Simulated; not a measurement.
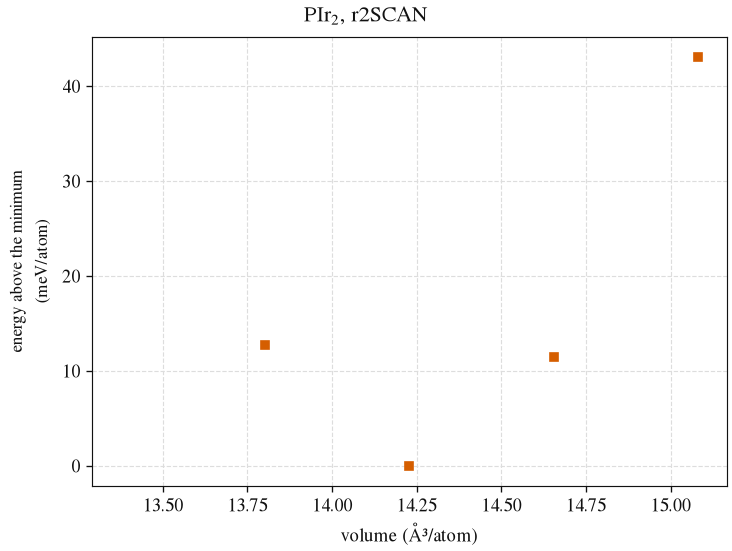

The figure shows the energy above the minimum against volume for PIr₂, space group Fm-3m (No. 225).

Cell as given: a = 3.923 Å, b = 3.923 Å, c = 3.923 Å, α = 60.00°, β = 60.00°, γ = 60.00°; 3 atoms.

Computed with an electronic-structure code: third-order Birch-Murnaghan fit to density functional energies at scaled volumes of the given relaxed cell, shape and atoms relaxed at each volume (as far as symmetry leaves them free); energies count from the fitted minimum; plane waves with PAW datasets, Γ-centred k mesh. Level: r2SCAN, no spin polarisation.

```
       setting     value
   wave cutoff    500 eV
        k mesh  14×14×14
   occupations  Gaussian
smearing width    0.1 eV
```

The point at volume 13.375 Å³/atom is left out of the plot. What does the calculation give there?

| volume (Å³/atom) | energy above the minimum (meV/atom) |
| --- | --- |
| 13.375 | 54.3 |

Wall time of the runs with 3 atoms in the input, where recorded: r2SCAN single point (4 runs), 10 to 14 s each; r2SCAN cell relaxation, 42 s. They ran on one thread of Arm Neoverse V2. The times give a sense of scale, and aren't a controlled comparison. The hosts were shared, and the program was a development build.
